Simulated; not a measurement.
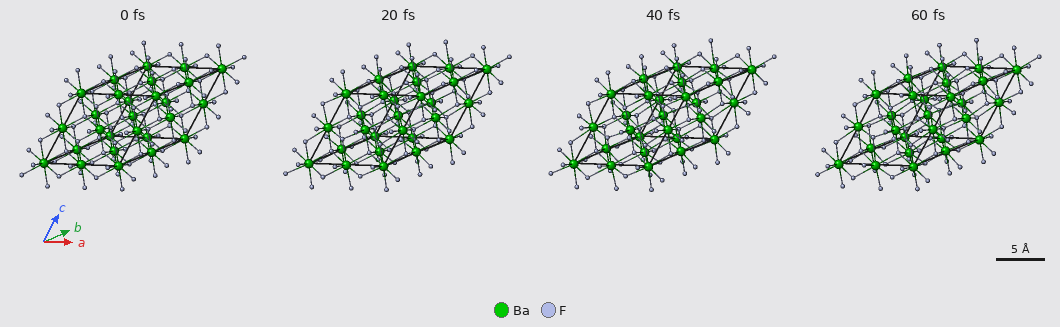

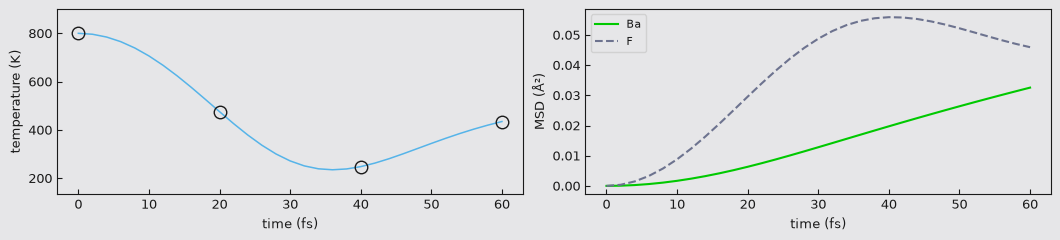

First-principles dynamics of a 24-atom cell of BaF2 (built on the measured structure type), 60 fs long. Frames and the history of the run. The picture is a ball-and-stick view of the reduced simulation cell, seen from a free direction. Bonds to atoms that aren't drawn are left out. Lengths and directions refer to the drawn axes.

Method: DFT, PBE, plane waves, PAW. Run with plane-wave cutoff 420 eV; k-point mesh 2 × 2 × 2; Fermi-Dirac smearing 0.069 eV; Nosé-Hoover thermostat (NVT); set temperature 800 K; time step 2 fs.

Input file:
```yaml
crystal:
  lattice:
    - [0.0, 6.1943224824, 6.1943224824]
    - [6.1943224824, 0.0, 6.1943224824]
    - [6.1943224824, 6.1943224824, 0.0]
  atoms:
    - { symbol: Ba, position: [0.0, 0.0, 0.0] }
    - { symbol: F, position: [0.125, 0.125, 0.125] }
    - { symbol: F, position: [0.375, 0.375, 0.375] }
    - { symbol: Ba, position: [0.0, 0.0, 0.5] }
    - { symbol: F, position: [0.125, 0.125, 0.625] }
    - { symbol: F, position: [0.375, 0.375, 0.875] }
    - { symbol: Ba, position: [0.0, 0.5, 0.0] }
    - { symbol: F, position: [0.125, 0.625, 0.125] }
    - { symbol: F, position: [0.375, 0.875, 0.375] }
    - { symbol: Ba, position: [0.0, 0.5, 0.5] }
    - { symbol: F, position: [0.125, 0.625, 0.625] }
    - { symbol: F, position: [0.375, 0.875, 0.875] }
    - { symbol: Ba, position: [0.5, 0.0, 0.0] }
    - { symbol: F, position: [0.625, 0.125, 0.125] }
    - { symbol: F, position: [0.875, 0.375, 0.375] }
    - { symbol: Ba, position: [0.5, 0.0, 0.5] }
    - { symbol: F, position: [0.625, 0.125, 0.625] }
    - { symbol: F, position: [0.875, 0.375, 0.875] }
    - { symbol: Ba, position: [0.5, 0.5, 0.0] }
    - { symbol: F, position: [0.625, 0.625, 0.125] }
    - { symbol: F, position: [0.875, 0.875, 0.375] }
    - { symbol: Ba, position: [0.5, 0.5, 0.5] }
    - { symbol: F, position: [0.625, 0.625, 0.625] }
    - { symbol: F, position: [0.875, 0.875, 0.875] }
kpoints:
  mp_grid: { grid: [2, 2, 2] }
hamiltonian:
  xc: pbe
scf:
  occupations: { method: fermi_dirac, width: 0.069 }
md:
  ensemble: nvt_nose_hoover
  temperature: 800
  timestep: 2.0
  n_steps: 30
  initial_velocities: maxwell_boltzmann
  seed: 2625
```

Run as
```bash
dft run input.yaml --threads 4 --pin off --max-ram 3686MiB --backend cpu --events-out ev --progress --plain --runs-dir out
```

What happens in this trajectory?

In the second half of the run the atoms are, in the root-mean-square, this far from where they began (common drift taken out): F 0.23 Å, Ba 0.15 Å. The run lasts only 60 fs, too short to tell vibration from diffusion. The mean temperature in the second half is 313 K (standard deviation 68 K). That is still far from the set 800 K: the thermostat hasn't settled it within this run. The potential energy still changes at the end, so equilibrium isn't shown. The potential energy in the second half lies on average 62.9 meV per atom above the first frame.

The PBE dynamics run behind this (24 atoms in its input) took 2.7 min of wall time on 4 threads of Arm Neoverse V1, with a peak memory of 1.8 GiB. The host was shared, so the time is rough. The program was a development build.
